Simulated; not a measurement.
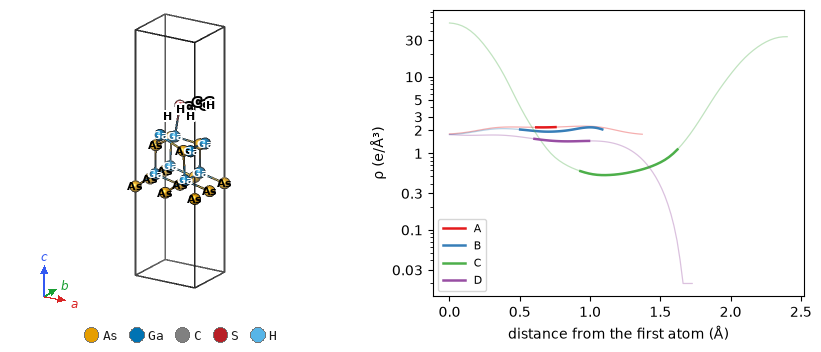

*Ga₈As₈H₄C₄S (slab). Valence electron density along straight lines between neighbouring atoms. Thin, pale parts lie inside the atomic spheres. The structure is drawn too.*

Theory: DFT PBE+D3(BJ), scalar-relativistic, plane waves, PAW.

The density is the valence pseudo-density of a PAW calculation; it isn't the true density close to the nuclei.

Q: Which curve belongs to which contact (C–C, C–H, C–S and Ga–As)? The first atom named is at distance zero.

A: Curve A: C–C (1.37 Å): ρ is about 2.2 e/Å³ halfway. Curve B: C–H (1.09 Å): the density is about 2 e/Å³ at the midpoint. Curve C: Ga–As (2.40 Å): the density is about 0.53 e/Å³ at the midpoint. Curve D: C–S (1.73 Å): ρ at the midpoint is about 1.4 e/Å³.

Run time: the PBE+D3(BJ) single point behind this (25 atoms in its input) needed 11 s on 4 threads of Intel Xeon 6975P-C (Granite Rapids), with a peak memory of 3.7 GiB. The host was shared with other jobs. The program was a development build.
